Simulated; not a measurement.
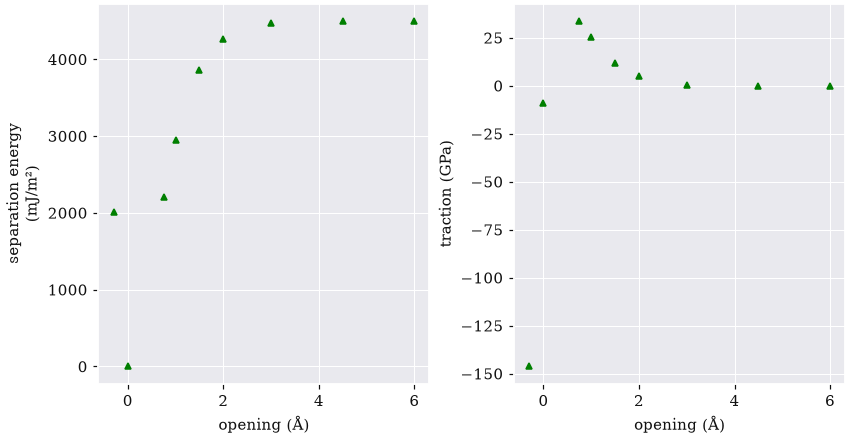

The figure shows the separation energy and traction against opening for Ir, space group Fm-3m (No. 225).

Starting cell:
```xyz
6
Lattice="1.9197 -1.9197 0.0000 1.9197 0.0000 -1.9197 7.6788 7.6788 7.6788" Properties=species:S:1:pos:R:3 pbc="T T T"
Ir    3.1994   -0.6400   -0.6400
Ir    7.0388    7.0388    7.0388
Ir    3.1994    1.2797    1.2797
Ir    7.0388    3.1994    3.1994
Ir    3.1994    3.1994    3.1994
Ir    7.0388    5.1191    5.1191
```

Method: rigid opening of a crystal across a plane by lengthening cell vector c along the normal, one cut a cell, unrelaxed, by plane-wave density functional theory with PAW datasets, free energies less that of the undisturbed cell; scalar-relativistic. Level: PBE, no spin polarisation.

```tsv
setting	value
wave cutoff	420 eV
k mesh	20×20×4
occupations	Gaussian
smearing width	0.15 eV
k shift	(0, 0, 0) (mesh steps)
start	as given
height of the cut	0 (fraction of cell vector c)
```

The points at opening −0.15 Å, 0.25 Å and 0.50 Å are left out of the plot. What values does the calculation give there?

| opening (Å) | separation energy (mJ/m²) | traction (GPa) |
| --- | --- | --- |
| −0.15 | 495.6 | −62 |
| 0.25 | 374.6 | 31 |
| 0.50 | 1292.3 | 39 |

Keep in mind: reference crystal is not relaxed.

Time and hardware: 12 of the runs behind this (PBE single point; inputs of 6 atoms) took 21 to 44 s of wall time each (median 30 s), on 2 threads of virtual AMD Turin (Zen 5). Launch command: `dft run input.yaml --threads 2 --pin off --max-ram 5120MiB --backend cpu --events-out ev --progress --plain --runs-dir out`. The hosts were shared with other jobs. The program was a development build.
